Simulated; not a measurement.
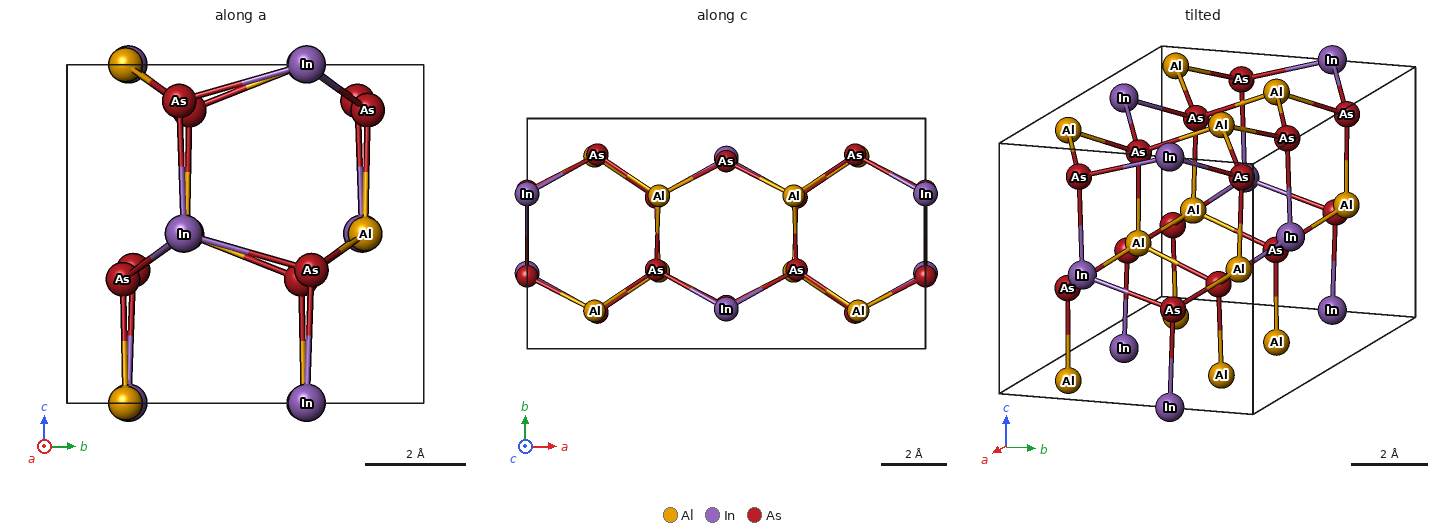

Structure drawing (ball-and-stick), viewed along the a axis, along the c axis and slightly off an axis. Atoms at the boundary of the conventional unit cell (the box) are drawn once for each face, edge or corner they touch. Cell: a = 12.417 Å, b = 7.176 Å, c = 6.807 Å, α = 90.00°, β = 90.00°, γ = 90.00°.

Describe the arrangement of the atoms.

- The stoichiometry is Al₂InAs₃.
- The structure has Cmc2_1 (No. 36) symmetry and a base-centred orthorhombic lattice.
- Atoms per cell: 24 (8 Al, 4 In, 12 As).
- Al is coordinated by four As in a tetrahedral arrangement at about 2.5 Å. Each In atom has four As in a tetrahedral arrangement at about 2.7 Å around it. As takes two kinds of site: 8b with three Al and one In in a distorted tetrahedral arrangement (about 2.5 Å to Al, 2.7 Å to In); 4a with two In and two Al in a distorted tetrahedral arrangement (about 2.7 Å to In, 2.5 Å to Al).
- The bonds build a three-dimensional framework.

The structure was taken from a structure listed in the Materials Project, with elements exchanged, so it need not be a known form of the compound. The geometry was optimised with DFT PBE, scalar-relativistic, plane waves, PAW.

The PBE cell relaxation behind this (12 atoms in its input) took 6.8 min (wall time) on 2 threads of Arm Neoverse V1, with a peak memory of 1.2 GiB. The command was `dft run input.yaml --threads 2 --pin off --max-ram 5120MiB --backend cpu --events-out ev --progress --plain --runs-dir out`. The host was shared, so the time is rough. The program was a development build.
